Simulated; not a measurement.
## A point defect in PtS: an electron-density study

Supercell: a = 9.88 Å, b = 9.88 Å, c = 14.09 Å, α = 110.54°, β = 110.54°, γ = 90.00°.

The calculation used DFT PBE, scalar-relativistic, plane waves, PAW.

Core electrons are frozen (PAW), so the maps are meaningful between the atoms, not at the nuclei.

### 1. The defect

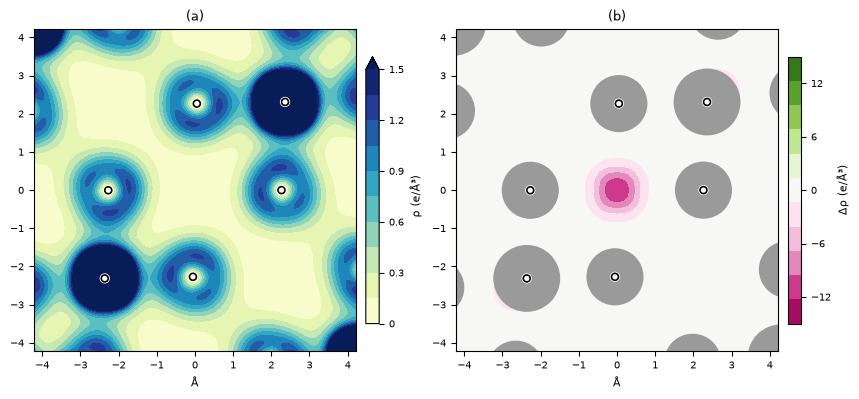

A point defect in PtS, in a 64-site supercell (relaxed): (a) valence pseudo-density and (b) its difference from the perfect crystal, on a plane through the defect site (centre) and two of its neighbours; periodic copies of the defect may show near the edges. Circles mark nuclei; grey discs cover the cores in (b).

Host space group P4_2/mmc; k mesh 1×1×1 (Γ alone, too coarse to place levels well against the band edges), Gaussian smearing of 0.05 eV; spin-polarised. The host cell comes from a database of computed structures, not from a measurement. The defect started at one place with small seeded moments; other sites and spin states weren't tried.

Which defect is it: interstitial Li, interstitial H or a platinum vacancy?

A platinum vacancy: the site holds no atom, and the density that its bonds or shells gave is missing. Counted by group (filled d shells left out), the cell holds 10 valence electrons fewer than the perfect one, and no moment.

### 2. States near the Fermi level

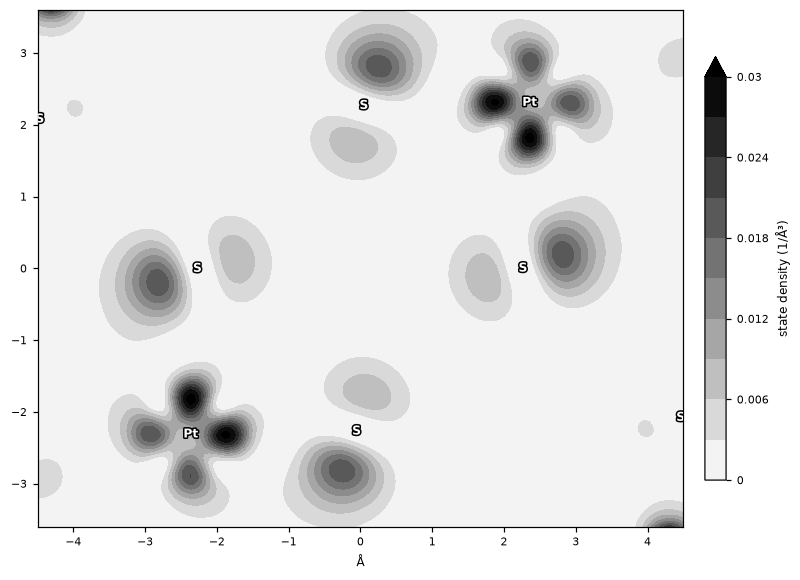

A platinum vacancy in PtS (64-site supercell, relaxed). Density of the Kohn–Sham states between +0.52 and +0.58 eV from the Fermi level (set midway between the highest filled and lowest empty level), scaled to one electron: a map on a plane through the defect site (centre) and two of its neighbours; periodic copies of the defect may show near the edges.

Is this a localised defect state, and where does it sit?

The summed density of these states is spread over much of the cell: about 10 % lies on the four atoms within 2.3 Å of the site, out of 63.
Shares are sums over atomic cells sized by the Bader volumes.
Projected on a minimal set of atomic orbitals, a measure other than the cells, its character is Pt 5d (65 %), S 3s (20 %) and S 3p (15 %).
The window holds 2 spin-orbitals, empty.
The perfect supercell's gap on this k mesh is 0.5 eV (semilocal functionals narrow gaps, and a coarse mesh can miss the band edges).

### 3. Changing the charge

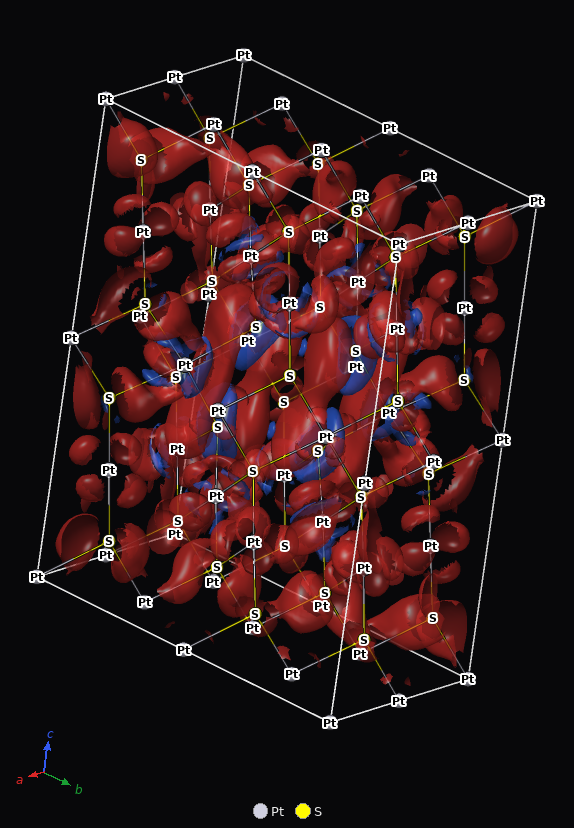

A platinum vacancy in PtS (64-site supercell, charge −1 at the neutral defect's positions). Change of density from the neutral defect, for each electron added, positive where density is gained: red surfaces at +0.0015 and blue ones at −0.0015 1/Å³, in the supercell (defect at the centre) seen slightly off an axis (the regions close to the nuclei are left out). Cores are masked to 0.9 Å (Pt) and 0.7 Å (S).

Host space group P4_2/mmc; k mesh 1×1×1 (Γ alone, too coarse to place levels well against the band edges), Gaussian smearing of 0.05 eV; spin-polarised; the charge is compensated by a uniform background, with no correction for the cell's size. The host cell comes from a database of computed structures, not from a measurement. The defect started at one place with small seeded moments; other sites and spin states weren't tried.

Where does the charge come from or go?

The map is the change of the whole density, so it holds the host's screening as well as the carrier: under 10 % of it stands above the even share that like atoms far from the site hold, and about 15 % lies on the four atoms within 2.3 Å of the site, out of 63.
Shares are sums over atomic cells sized by the Bader volumes.
The moment goes from 0.0 to 0.9 μB; a value that isn't whole means levels partly filled, by the smearing or over the k-points.
The moment changes by about one μB, so the electron added is of one spin; this alone doesn't say whether it belongs to the defect or to a host band.

Timing: 5 timed runs behind this (inputs of 63 to 64 atoms) needed 4.9 s to 1.9 min of wall time each (median 74 s), on 8 threads of Intel Xeon 6975P-C (Granite Rapids). Launch command: `dft run input.yaml --threads 8 --pin off --max-ram 16384MiB --backend cpu --events-out ev --progress --plain --runs-dir out`. The machines were shared, and the program was a development build.
